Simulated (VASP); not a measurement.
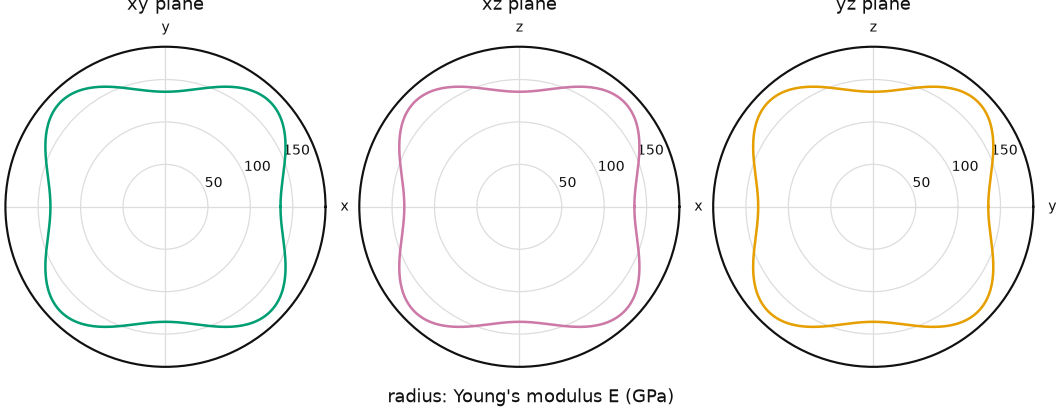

The plot gives the computed Young's modulus as a function of direction in the xy, xz and yz planes.

Calculation (VASP 6.6.1): plane-wave DFT, no spin polarisation; elastic constants in Voigt order on the axes of the given cell. Level: r2SCAN.

Question: For which of these solids was it computed?
A. ZnS, F-43m (No. 216), 19.6 Å³/atom
B. Si, Fd-3m (No. 227), 20.1 Å³/atom
C. TiO, Pm-3m (No. 221), 9.1 Å³/atom

Answer: B, Si: E along x, y, z: 136, 136, 136 GPa. The others give: TiO, E along x, y, z: 563, 563, 563 GPa; ZnS, E along x, y, z: 59.9, 59.9, 59.9 GPa.

Time and hardware: 3 timed runs behind this (r2SCAN elastic-constant; inputs of 2 atoms) took 15 to 31 min of wall time each, on one MPI rank of various Intel Xeon processors. The hosts were shared with other jobs.
